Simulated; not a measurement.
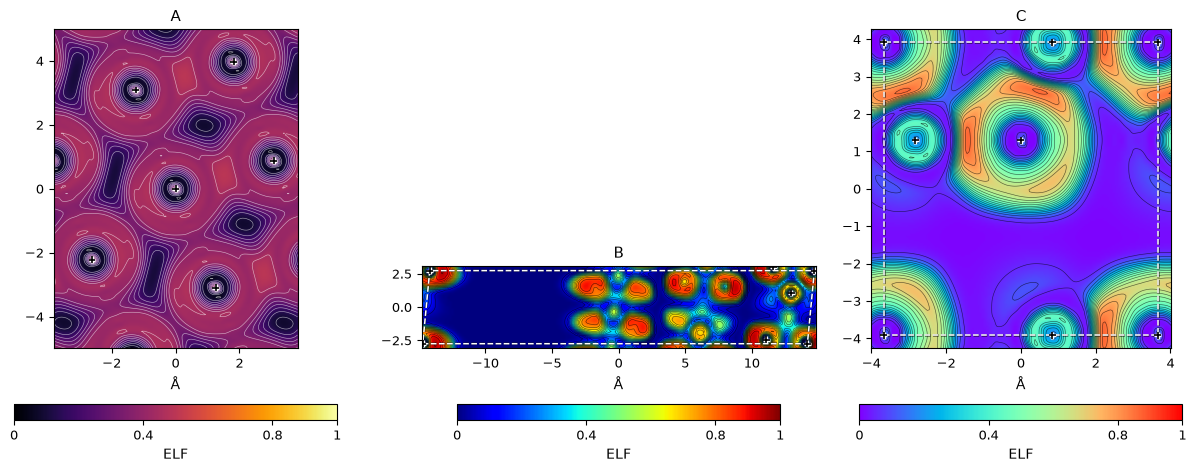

The ELF of 3 systems, each on a plane through atoms (crosses mark nuclei in the plane).

Theory: Kohn-Sham DFT of a periodic cell, r2SCAN, built-in PAW.

System 1: MgTe, the (110) plane of the conventional cell. Space group P6₃mc.

System 2: Bi, the (010) plane of the conventional cell. Space group C2/m; a cell that goes back to a database of computed crystals (as listed there, or changed since), not necessarily the ambient phase.

System 3: WS₂, the (111) plane of the conventional cell. Space group P-6m2; a cell that goes back to a database of computed crystals (as listed there, or changed since), not necessarily the ambient phase.

```xyz
9
Lattice="3.1815 0.0000 0.0000 -1.5907 2.7552 0.0000 0.0000 0.0000 28.6964" Properties=species:S:1:pos:R:3 pbc="T T T"
W     1.5907    0.9184    7.8126
W     1.5907    0.9184   20.8838
W     0.0000    0.0000   14.3479
S     1.5907    0.9184   12.7885
S     0.0000    0.0000    6.2535
S     0.0000    0.0000   19.3244
S     1.5907    0.9184   15.9076
S     0.0000    0.0000    9.3722
S     0.0000    0.0000   22.4429
```

### Which map belongs to which system?

Panel A is system 2, Bi: the plane holds Bi. Bi–Bi (3.19 Å): the ELF is about 0.50 at the midpoint. Panel B is system 3, WS₂: the plane holds W and S. W–S (2.41 Å): the ELF peaks at about 0.85 in the valence shell of S, 0.8 Å from its nucleus, and is about 0.50 at the midpoint. Panel C is system 1, MgTe: the plane holds Te and Mg. Mg–Te (2.74 Å): the ELF peaks at about 0.85 in the valence shell of Te, 1.4 Å from its nucleus, and is about 0.85 at the midpoint.

Wall-clock times: r2SCAN single point (2 atoms), 25 s on 2 threads of Intel Xeon at 2.5 GHz (Skylake/Cascade Lake); r2SCAN band structure (4 atoms), 91 s on one thread of Intel Xeon at 2.3 GHz; r2SCAN cell relaxation (9 atoms), 2.7 min on 4 threads of Intel Xeon at 2.5 GHz (Skylake/Cascade Lake). This isn't a like-for-like benchmark. The hosts were shared with other jobs. The program was a development build.
